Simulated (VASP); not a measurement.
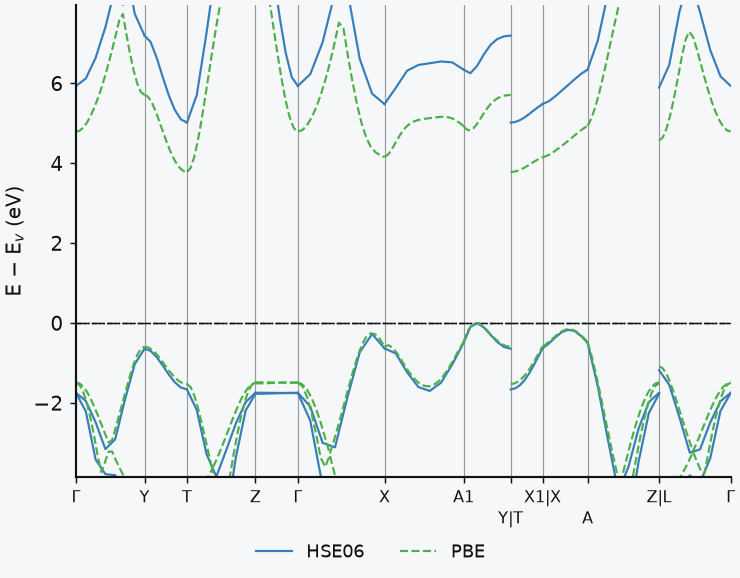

Band structures of BN, space group Fmm2, 2 atoms in the primitive cell (a = 4.11 Å, b = 2.50 Å, c = 3.71 Å, α = 80.29°, β = 36.85°, γ = 62.86°), by two methods on the same cell. Each is counted from its own valence-band top.

**How do the methods compare?**

HSE06 gives a gap of 5.02 eV along the path and PBE gives a gap of 3.79 eV along the path.

Settings. HSE06: VASP PAW PBE potentials, release 64 (N, B), no spin polarisation, no spin-orbit coupling, 8×8×8 k mesh, 520 eV cutoff, Gaussian smearing of 0.02 eV (VASP 6.6.1). PBE: VASP PAW PBE potentials, release 64 (N_GW, B_GW), no spin polarisation, no spin-orbit coupling, 12×12×12 k mesh, 450 eV cutoff, Gaussian smearing of 0.02 eV (VASP).

In reduced coordinates of the cell that was run, Y is (−0.5, −0.5, 0), T is (−1, −0.5, −0.5), Z is (−0.5, 0, −0.5), X is (0, −0.366, −0.366), A1 is (−0.5, −0.699, −0.199), X1 is (−1, −0.634, −0.634), A is (−0.5, −0.301, −0.801) and L is (−0.5, −0.5, −0.5). The usual form of BN is layered hexagonal. The cell was derived from a database entry in an earlier step, so it needn't be the measured one. HSE06: the PAW data sets were made with another functional. LDA, GGA and most meta-GGA functionals understate gaps.

Wall time of the runs with 2 atoms in the input: PBE band structure, 2.4 min on one MPI rank of AMD EPYC 7571; HSE06 band structure, 52 min on one MPI rank of Intel Xeon 6975P-C (Granite Rapids). Launch command: `mpirun -np 1 vasp_std > vasp.out`. Each time covers all that its run computed. The hosts were shared with other jobs, which can slow a run.
